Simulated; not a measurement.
**Ti: substituted relatives**

The structure type of Ti is kept and its elements are changed: Ti → Mn; Ti → Si. Wanted are volume, gap and formation energy of each.

Program: an electronic-structure code. Level of theory: DFT r2SCAN, scalar-relativistic, plane waves, PAW. These are calculated values, not measurements.

2 further runs of the same task are left out: 1 that didn't finish, 1 set aside as unsound or not needed.

### Step 1. The starting structure

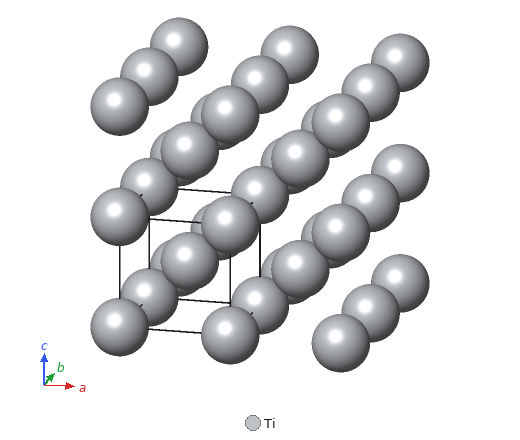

Start, viewed slightly off an axis; titanium light grey. 2×2×2 cells are drawn. Atoms on the faces are drawn again on the opposite ones. The cell drawn here is the conventional one.

As a file:

```xyz
1
Lattice="-1.6259 1.6259 1.6259 1.6259 -1.6259 1.6259 1.6259 1.6259 -1.6259" Properties=species:S:1:pos:R:3 pbc="T T T"
Ti    0.0000    0.0000    0.0000
```

This cell was relaxed beforehand with the same method: volume 17.19 Å³/atom, gap on the mesh none (metal).

### Step 2. Ti → Mn: the starting cell

Mn starts from the relaxed positions of Ti, with all lengths scaled by 0.908, a guess from tabulated radii. Atoms that may carry a moment start with parallel spins.

### Step 3. A first look at the start (Mn)

Input file input.yaml:

```yaml
crystal:
  lattice:
    - [-1.476488798, 1.476488798, 1.476488798]
    - [1.476488798, -1.476488798, 1.476488798]
    - [1.476488798, 1.476488798, -1.476488798]
  atoms:
    - { symbol: Mn, position: [0.0, 0.0, 0.0], spin: 4.0 }
basis:
  ecutwfc: 500
kpoints:
  mp_grid: { grid: [8, 8, 8] }
hamiltonian:
  xc: r2scan
scf:
  occupations: { method: gaussian, width: 0.1 }
  lower_state_search: "off"
output:
  forces: true
  stress: true
  eigenvalues: true
  populations: true
magnetization:
  spin_polarized: true
```

Run with:

```sh
$ dft run input.yaml --threads 1 --pin off --max-ram 2560MiB --backend cpu --events-out ev --progress --plain --runs-dir out
```

The log of the run, cut to the lines that bear on the results:

```text
[...]
this state was not tested for a lower state beside it, because the mixer in use, unlike msr1, does not test its closes by its own steps (another_mixer; see scf.mixing.algorithm and scf.lower_state_search)
SCF converged after 12 iterations
Magnetization: 3.5463 μB (9.2731 up, 5.7269 down)
Absolute magnetization: 3.6476 μB (∫|ρ↑−ρ↓|, with the PAW one-centre terms)
Spin contamination: 0.0943 ħ² per cell (⟨S²⟩ above its minimum at these occupations)
Per-site moments (μB) at R_I (Å): [(3.5137165865392985, 1.054908366163699)]
Free energy (F): -3903.543709 eV
[...]
E sigma→0 (E₀):  -3903.540218 eV
Entropy (-TS):   -0.006983 eV (-6.983 meV/atom)
Fermi energy:    16.727601 eV
[...]
--- Forces (eV/Å), atoms counted from 1 ---
  atom   1  Mn    -0.00000000     0.00000000    -0.00000000
[...]
--- Stress (GPa, compression-positive) ---
       25.347870       0.000000       0.000000
        0.000000      25.347870       0.000000
       -0.000000      -0.000000      25.347870
  P = ⅓ Tr σ = 25.3479 GPa (253.479 kbar)
--- Band table (eV; the first three rows and the last of 58) ---
  k-point 0 ↑: bands = ["-67.1945", "-34.4351", "-34.4351", "-34.4351", "8.2518", "14.0023", "14.0023", "14.0023", "15.6510", "15.6510", "39.3629", "39.3629", "39.3629", "45.1796"]
[...]
--- Löwdin populations: 1 site ---
  site symbol       q [e]    m [muB]
     0     Mn     14.7417     3.6668
  spilling = 0.017222 (of n_electrons = 15.000000)
```

Run time: 3.3 s. Hardware: 1 thread of Arm Neoverse V1, shared host; peak memory 0.34 GiB.

Per atom:

```csv
atom,moment in the atom's sphere (μB),Löwdin electrons
Mn1,3.51,14.74
```

The Löwdin counts miss 0.26 of the 15 electrons, which the atomic orbitals do not span, so they are no charges.

The probe gives pressure 25.3 GPa, largest force 0.00 eV/Å, gap on this mesh none (metal). Stress or forces are large, so a loose relaxation on a coarse mesh comes first.

### Step 4. Coarse relaxation (Mn)

Input file input.yaml:

```yaml
crystal:
  lattice:
    - [-1.476488798, 1.476488798, 1.476488798]
    - [1.476488798, -1.476488798, 1.476488798]
    - [1.476488798, 1.476488798, -1.476488798]
  atoms:
    - { symbol: Mn, position: [0.0, 0.0, 0.0], spin: 3.87 }
basis:
  ecutwfc: 500
kpoints:
  mp_grid: { grid: [10, 10, 10] }
hamiltonian:
  xc: r2scan
scf:
  occupations: { method: gaussian, width: 0.1 }
output:
  forces: true
  stress: true
  eigenvalues: true
  populations: true
magnetization:
  spin_polarized: true
relax:
  adjacent_minimum: "off"
  f_tol: 0.05
  max_steps: 60
  cell: { stress_tol: 0.5 }
```

Run with:

```sh
$ dft run input.yaml --threads 1 --pin off --max-ram 2560MiB --backend cpu --events-out ev --progress --plain --runs-dir out
```

The log of the run:

```text
Warning: RAYON_NUM_THREADS=1 ignored (pool sized by the plan → 1); use --threads N
Engine: dft, aarch64-unknown-linux-gnu
Pseudopotentials: kind: paw
Pseudopotential: Mn, paw, valence charge 15, recommended cutoff 500 eV (meta_gga), Mn.paw
Functional definition: r2SCAN
  parameter k0 = 0.174
  parameter k1 = 0.065
  parameter a1 = 4.9479
  exchange = r2scan_x(k0 = k0, k1 = k1, a1 = a1)
  correlation = r2scan_c
Crystal: 1 atoms, lattice volume = 12.875 Å³
Basis set: ecut = 500 eV, 321 PW (Γ), exchange–correlation on 80×80×80 points (64 copies of the dense FFT grid, shifted against one another)
Bands: 14, of which v1, the nominal top of the filled ones, is band 8 counted from 1 (7 counted from 0)
Symmetry: 48 space group operations
Space group: Im-3m (ITA 229), of the structure as read, at distance tolerance 2.3e-5 Å
Magnetic group: BNS 229.140 (UNI 1642), of the structure as read, at distance tolerance 2.3e-5 Å
k-points: 47 of 1000
Non-local potential: Mn, projectors of the file, l = 0: 3, l = 1: 2, l = 2: 3, l = 3: 1
PAW form: soft (Blöchl's): semilocal exchange-correlation on the pseudo side does not see the compensation charge
PAW frozen core: Mn, regenerated for the run's functional (the file was generated under x = pbe(κ = 0.804, μ = 0.2195149727645171), c = pbe(β = 0.06672455060314922))
PAW one-centre angular grid: Mn, 590 points (default); XC on 160 Gauss nodes
Initial density: superposition of atomic densities (chi_scale 0.1, normalization cell)
Starting moments: Σ|m| = 3.87 μB on 1 of 1 site
Initial wavefunctions: pseudopotential atomic-orbital guess
Functional: x = r2scan, c = r2scan; τ floored in thin density (d = 2e-4 eV/Å³)
SCF iter   1: F=—  HF=-3903.098470 eV  |F-HF|=—  |Δ(HF+E_count)|=         —  Δρ=4.24e-2 (↑4.24e-2 ↓3.18e-2)  dr2=4.78e-1  dr2_τ=4.23e-3  dr2_m=3.60e-2  M=3.487 μB ∫|m|=3.498 μB  β_m=1.00  ethr=3.10e-3  ⟨swp⟩=4.1  Hψ=5930  notcnv=0
Mixer restart at iter 1: flushing history
preconditioner: auto → none  [metal: Δε(μ)=0.038 eV  Ē_g=14.249 eV  σ=0.100 eV  W_gap=0.21  n_scr=0 (ndim 8)  ℏωp=27.4 eV  f_vac=0.000  D(μ)=1.54/eV (n_scr^D=18)]
SCF iter   2: F=—  HF=-3903.134397 eV  |F-HF|=—  |Δ(HF+E_count)|=   3.59e-2  Δρ=3.10e-2 (↑3.10e-2 ↓1.67e-2)  dr2=2.76e-2  dr2_τ=1.17e-3  dr2_m=5.49e-2  M=3.516 μB ∫|m|=3.597 μB  β_m=1.00  ethr=3.10e-3  ⟨swp⟩=2.0  Hψ=2520  notcnv=0  defer=162  κ⁻¹=1.0e0(r=1)
SCF iter   3: F=—  HF=-3903.263794 eV  |F-HF|=—  |Δ(HF+E_count)|=         —  Δρ=1.22e-2 (↑1.22e-2 ↓7.83e-3)  dr2=1.63e-2  dr2_τ=2.86e-4  dr2_m=2.22e-3  M=3.490 μB ∫|m|=3.589 μB  β_m=1.00  ethr=1.84e-4  ⟨swp⟩=2.5  Hψ=2580  notcnv=0  defer=162
Mixer restart at iter 3: flushing history
SCF iter   4: F=—  HF=-3903.370099 eV  |F-HF|=—  |Δ(HF+E_count)|=   1.06e-1  Δρ=8.42e-3 (↑8.42e-3 ↓6.21e-3)  dr2=1.16e-2  dr2_τ=2.97e-4  dr2_m=3.93e-4  M=3.498 μB ∫|m|=3.605 μB  β_m=1.00  ethr=1.08e-4  ⟨swp⟩=2.4  Hψ=2084  notcnv=0  defer=162  κ⁻¹=1.0e0(r=1)
SCF iter   5: F=—  HF=-3903.486725 eV  |F-HF|=—  |Δ(HF+E_count)|=   1.17e-1  Δρ=4.28e-3 (↑3.10e-3 ↓4.28e-3)  dr2=4.57e-3  dr2_τ=9.70e-5  dr2_m=5.13e-5  M=3.511 μB ∫|m|=3.621 μB  β_m=1.00  ethr=7.70e-5  ⟨swp⟩=2.5  Hψ=2389  notcnv=0  defer=162  κ⁻¹=1.0e-1(r=2)
SCF iter   6: F=—  HF=-3903.531306 eV  |F-HF|=—  |Δ(HF+E_count)|=   4.46e-2  Δρ=2.70e-3 (↑2.70e-3 ↓9.37e-4)  dr2=1.04e-3  dr2_τ=7.29e-6  dr2_m=2.01e-4  M=3.526 μB ∫|m|=3.628 μB  β_m=1.00  ethr=3.05e-5  ⟨swp⟩=2.0  Hψ=2428  notcnv=0  defer=162  κ⁻¹=2.9e-2(r=3)
SCF iter   7: F=—  HF=-3903.538416 eV  |F-HF|=—  |Δ(HF+E_count)|=   7.11e-3  Δρ=1.63e-3 (↑1.63e-3 ↓8.29e-4)  dr2=4.84e-4  dr2_τ=4.86e-6  dr2_m=7.40e-5  M=3.532 μB ∫|m|=3.632 μB  β_m=1.00  ethr=6.95e-6  ⟨swp⟩=2.5  Hψ=2105  notcnv=0  defer=162  κ⁻¹=6.4e-3(r=4)
SCF iter   8: F=—  HF=-3903.540700 eV  |F-HF|=—  |Δ(HF+E_count)|=   2.28e-3  Δρ=5.20e-4 (↑5.20e-4 ↓2.67e-4)  dr2=2.69e-5  dr2_τ=4.17e-7  dr2_m=1.16e-5  M=3.539 μB ∫|m|=3.635 μB  β_m=1.00  ethr=3.22e-6  ⟨swp⟩=2.0  Hψ=1965  notcnv=0  defer=162  κ⁻¹=1.5e-4(r=5)
SCF iter   9: F=—  HF=-3903.540743 eV  |F-HF|=—  |Δ(HF+E_count)|=   4.26e-5  Δρ=1.08e-4 (↑1.08e-4 ↓9.25e-5)  dr2=4.21e-7  dr2_τ=5.90e-8  dr2_m=7.75e-7  M=3.536 μB ∫|m|=3.634 μB  β_m=1.00  ethr=1.79e-7  ⟨swp⟩=2.1  Hψ=1842  notcnv=0  defer=162  κ⁻¹=8.7e-5(r=6)
SCF iter  10: F=—  HF=-3903.540750 eV  |F-HF|=—  |Δ(HF+E_count)|=   7.12e-6  Δρ=9.75e-5 (↑9.75e-5 ↓3.40e-5)  dr2=9.33e-7  dr2_τ=2.01e-8  dr2_m=2.63e-7  M=3.535 μB ∫|m|=3.634 μB  β_m=1.00  ethr=2.80e-9  ⟨swp⟩=2.0  Hψ=2033  notcnv=0  defer=162  κ⁻¹=1.5e-5(r=7)
SCF iter  11: F=—  HF=-3903.540748 eV  |F-HF|=—  |Δ(HF+E_count)|=   2.07e-6  Δρ=2.51e-5 (↑2.51e-5 ↓2.14e-5)  dr2=7.11e-8  dr2_τ=5.07e-9  dr2_m=1.53e-8  M=3.535 μB ∫|m|=3.633 μB  β_m=1.00  ethr=2.80e-9  ⟨swp⟩=2.0  Hψ=1986  notcnv=0  defer=162  κ⁻¹=4.2e-6(r=8)
SCF iter  12: F=—  HF=-3903.540751 eV  |F-HF|=—  |Δ(HF+E_count)|=   2.82e-6  Δρ=9.82e-6 (↑9.54e-6 ↓9.82e-6)  dr2=3.00e-9  dr2_τ=5.28e-10  dr2_m=7.93e-9  M=3.536 μB ∫|m|=3.634 μB  β_m=1.00  ethr=4.74e-10  ⟨swp⟩=2.0  Hψ=2038  notcnv=0  defer=162  κ⁻¹=7.4e-7(r=8)
SCF iter  13: F=-3903.540751 eV  HF=-3903.540751 eV  |F-HF|=6.71e-9  |Δ(HF+E_count)|=   4.75e-8  Δρ=4.16e-6 (↑2.03e-6 ↓4.16e-6)  dr2=2.32e-9  dr2_τ=2.84e-11  dr2_m=5.08e-10  M=3.536 μB ∫|m|=3.634 μB  ethr=2.00e-11  ⟨swp⟩=5.4  Hψ=5463  notcnv=0
SCF 1 converged in 13 iterations: F = -3903.540751 eV  dr2 = 2.32e-9
relax step   1: F+E_penalty+E_count = -3903.54075056 eV  Δ(F+E_penalty+E_count) = +0.000e0 eV  max|allowed force component| = 0.000e0 eV/Å  Δτ_max = 0.0000 Å  P = +24.636 GPa  Ω = 12.875 Å³  (13 SCF iters, dr2 threshold 1.00e-7 eV, accepted)
[... 20 lines left out ...]
relax step   2: F+E_penalty+E_count = -3903.71360574 eV  Δ(F+E_penalty+E_count) = -1.729e-1 eV  max|allowed force component| = 0.000e0 eV/Å  Δτ_max = 0.0000 Å  P = +10.162 GPa  Ω = 14.489 Å³  energy of the carried Pulay correction = -1.035e-3 eV  (11 SCF iters, dr2 threshold 1.00e-7 eV, accepted)
[... 18 lines left out ...]
relax step   3: F+E_penalty+E_count = -3903.74586176 eV  Δ(F+E_penalty+E_count) = -3.226e-2 eV  max|allowed force component| = 0.000e0 eV/Å  Δτ_max = 0.0000 Å  P = -1.706 GPa  Ω = 15.885 Å³  energy of the carried Pulay correction = -1.836e-3 eV  (12 SCF iters, dr2 threshold 1.00e-7 eV, accepted)
[... 12 lines left out ...]
relax step   4: F+E_penalty+E_count = -3903.74729561 eV  Δ(F+E_penalty+E_count) = -1.434e-3 eV  max|allowed force component| = 0.000e0 eV/Å  Δτ_max = 0.0000 Å  P = -0.215 GPa  Ω = 15.668 Å³  energy of the carried Pulay correction = -1.716e-3 eV  (8 SCF iters, dr2 threshold 1.00e-7 eV, accepted)
[... 14 lines left out ...]
relax step   5: F+E_penalty+E_count = -3903.75013672 eV  Δ(F+E_penalty+E_count) = -2.841e-3 eV  max|allowed force component| = 0.000e0 eV/Å  Δτ_max = 0.0000 Å  P = -0.122 GPa  Ω = 15.668 Å³  stress off target by 1.22e-1 GPa  SCF on the basis re-selected at this cell (its energy is not comparable with the rows above)  (10 SCF iters)
basis re-selected at this cell: Δ(F+E_penalty+E_count) = -2.841e-3 eV, ΔP = +0.093 GPa vs the last step (what re-selecting the basis moved, of the pressure what is left beyond the Pulay correction that the steps carried, after the strain that the cell walked since its last selection, with what the two solves' SCF thresholds leave and, on support functions, any second-order correction that the steps lacked; it is no measure of the basis error at this ecutwfc). This SCF's stress stands 1.22e-1 GPa from its target on what of the cell is left free (relax.cell.stress_tol is 5.00e-1 GPa) and its largest allowed force component is 0.00e0 eV/Å (relax.f_tol is 5.00e-2 eV/Å): within both
SCF converged after 10 iterations
Stability not checked: this state was not tested for a lower state beside it, because the mixer in use, unlike msr1, does not test its closes by its own steps (another_mixer; see scf.mixing.algorithm and scf.lower_state_search)
Magnetization: 3.8220 μB (9.4110 up, 5.5890 down)
Absolute magnetization: 3.9677 μB (∫|ρ↑−ρ↓|, with the PAW one-centre terms)
Spin contamination: 0.1383 ħ² per cell (⟨S²⟩ above its minimum at these occupations)
Per-site moments (μB) at R_I (Å): [(3.8333042808630027, 1.1262509057385015)]
Free energy (F): -3903.750137 eV
Harris-Foulkes:  -3903.750137 eV  (|F-HF|=3.18e-10)
Internal energy: -3903.747358 eV  (E = F + TS)
E sigma→0 (E₀):  -3903.748748 eV
Entropy (-TS):   -0.002778 eV (-2.778 meV/atom)
Fermi energy:    13.485638 eV
--- Per-component energies (eV) ---
  E_band       = -274.557831
  E_kinetic    = 299.992395
  E_local      = -1967.005454  (includes V_loc(G=0)·N_el)
  E_nonlocal   = 250.702967
  E_hartree    = 805.597826
  E_xc         = -107.662517
  E_vxc        = -158.357863  (∫ρ·V_xc dr)
  E_paw        = -1315.123705  (= ΣΔE_a)
  E_vpaw       = -321.922051  (= ΣTr[D̂ρ^β])
  E_aug_tail   = -0.000004  (compensation charges beyond the density's cutoff)
  E_vtau       = 10.837732  (kinetic-family band-sum trace: ∫τ·v_τ [+ j·A + Jᵃ·Aᵃ] dr)
  E_ewald      = -1869.965823
  E_core_change = -0.283043  (= ΣΔE_core)
  E_smearing   = -0.002778  (= −TS)
  E_closure    = -0.000000  (closes the sum)
  Σ components = -3903.750137   (vs F -3903.750137, Δ=0.00e0)
--- Forces (eV/Å), atoms counted from 1 ---
  atom   1  Mn    -0.00000000     0.00000000    -0.00000000
  max |Σ_I F_I| component: 8.01e-32 eV/Å
--- Stress (GPa, compression-positive) ---
       -0.121803       0.000000      -0.000000
        0.000000      -0.121803      -0.000000
        0.000000      -0.000000      -0.121803
  P = ⅓ Tr σ = -0.1218 GPa (-1.218 kbar)
--- Band table (eV; the first three rows and the last of 94) ---
  k-point 0 ↑: bands = ["-70.9466", "-38.3037", "-38.3037", "-38.3037", "5.5873", "10.4750", "10.4750", "10.4750", "11.7099", "11.7099", "34.1150", "34.1150", "34.1150", "38.6296"]
  k-point 1 ↑: bands = ["-70.9435", "-38.3239", "-38.3107", "-38.3035", "5.9267", "10.3967", "10.4722", "10.6399", "11.6350", "11.7147", "31.9630", "33.5436", "33.7936", "36.0504"]
  k-point 2 ↑: bands = ["-70.9352", "-38.3767", "-38.3292", "-38.3031", "6.8739", "10.1963", "10.4528", "11.0943", "11.5264", "11.7326", "27.8671", "31.7603", "33.2251", "33.2748"]
  k-point 46 ↓: bands = ["-65.4563", "-33.0555", "-33.0555", "-33.0555", "11.9418", "11.9418", "17.7498", "17.7498", "17.7498", "22.1294", "22.1294", "22.1294", "27.8600", "27.8600"]
--- Relaxed structure (4 steps of the walk, 4 accepted, 1 SCFs on fresh bases) ---
  F+E_penalty+E_count = -3903.75013672 eV   max|allowed force component| = 0.000e0 eV/Å   (the final SCF, on the basis selected at the relaxed cell)
  cell:  # Å, volume = 15.6679 Å³
    - [-1.5763424572198388, 1.5763424572198392, 1.5763424572198392]
    - [1.5763424572198388, -1.5763424572198392, 1.5763424572198392]
    - [1.5763424572198388, 1.5763424572198392, -1.5763424572198392]
  atoms:
    - { symbol: Mn, position: [0.0, 0.0, 0.0] }
--- Löwdin populations: 1 site ---
  site symbol       q [e]    m [muB]
     0     Mn     14.6914     3.9815
  spilling = 0.020571 (of n_electrons = 15.000000)
```

Wall time 19 s (1 thread of Arm Neoverse V1, shared host); peak memory 0.38 GiB.

Step by step:

```
step  E - E(step 1) (eV/cell)  largest force component (eV/Å)  pressure (GPa)  volume (Å³)
   1                   0.0000                          0.0000           24.64        12.88
   2                  -0.1729                          0.0000           10.16        14.49
   3                  -0.2051                          0.0000           -1.71        15.88
   4                  -0.2065                          0.0000           -0.21        15.67
   5                  -0.2094                          0.0000           -0.12        15.67
```

Step 1 is the start. Step 5 repeats the geometry before it on a plane-wave basis chosen anew for that cell, so its energy need not be comparable with the rows above.

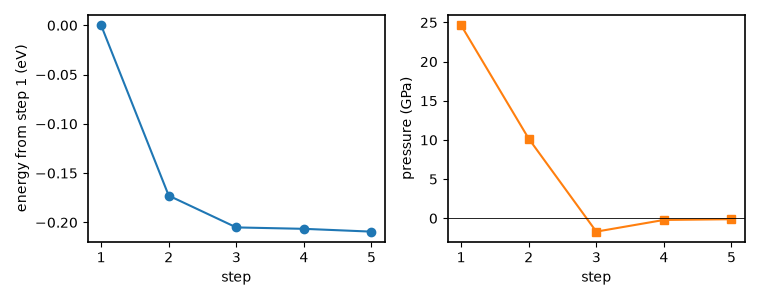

Energy and pressure along the relaxation.

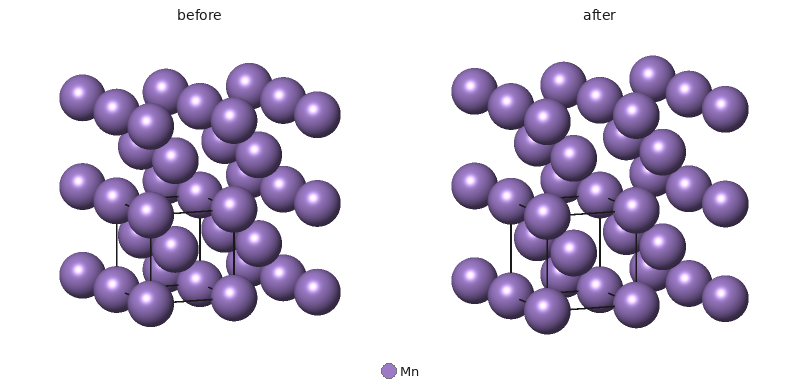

The structure before (left) and after (right) the relaxation, drawn at the same scale.

Lengths and angles in the start's conventional setting:

|  | before | after | change |
| --- | --- | --- | --- |
| a (Å) | 2.953 | 3.153 | +6.8 % |
| b (Å) | 2.953 | 3.153 | +6.8 % |
| c (Å) | 2.953 | 3.153 | +6.8 % |
| volume (Å³/atom) | 12.88 | 15.67 | +21.7 % |
| shortest distance (Å) | 2.557 | 2.730 | +6.8 % |
| space group (0.01 Å) | Im-3m | Im-3m | same |

Forces and stress were held to the start's 48 operations: a distortion of lower symmetry was not tested.

Site by site:

```csv
atom,moment in the atom's sphere (μB),Löwdin electrons
Mn1,3.83,14.69
```

The Löwdin counts miss 0.31 of the 15 electrons, which the atomic orbitals do not span, so they are no charges.

[end of part 1 of 4]
